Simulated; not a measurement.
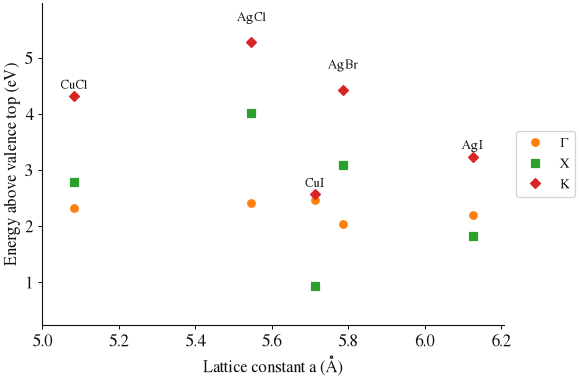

Lowest conduction level at each named k point, counted from the valence-band top at L, for five rocksalt crystals against the lattice constant, each in a cell relaxed with r2SCAN. All by the program with HSE06, without spin-orbit coupling, no moments; potentials: built-in PAW set.

Does the value at Γ follow the lattice constant?

No: there is no clear trend (correlation −0.37). More than one element changes from compound to compound, so size isn't the only cause. The lowest value is 2.03 eV (AgBr) and the highest 2.47 eV (CuI).

```
compound  a (Å)  k mesh  Γ (eV)  X (eV)  K (eV)
    CuCl  5.082   6×6×6    2.32    2.79    4.31
    AgCl  5.546   6×6×6    2.41    4.02    5.28
     CuI  5.712   6×6×6    2.47    0.93    2.56
    AgBr  5.786   6×6×6    2.03    3.08    4.43
     AgI  6.125   6×6×6    2.19    1.82    3.24
```

The PAW data sets were made with another functional. Spin-orbit coupling is left out, which matters for I and Br. CuCl, AgCl, CuI and AgBr: the k mesh is thin for exact exchange. The usual form of CuCl is zincblende. The usual form of CuI is zincblende. The usual form of AgI is wurtzite or zincblende.

Cost: 5 timed runs behind this (HSE06 single point; inputs of 2 atoms) needed 33 s to 2.9 min of wall time each (median 49 s), on 2 threads of Arm Neoverse N1 or Intel Xeon 6975P-C (Granite Rapids), where recorded. Some hosts were shared, so the times are rough. The program was a development build.
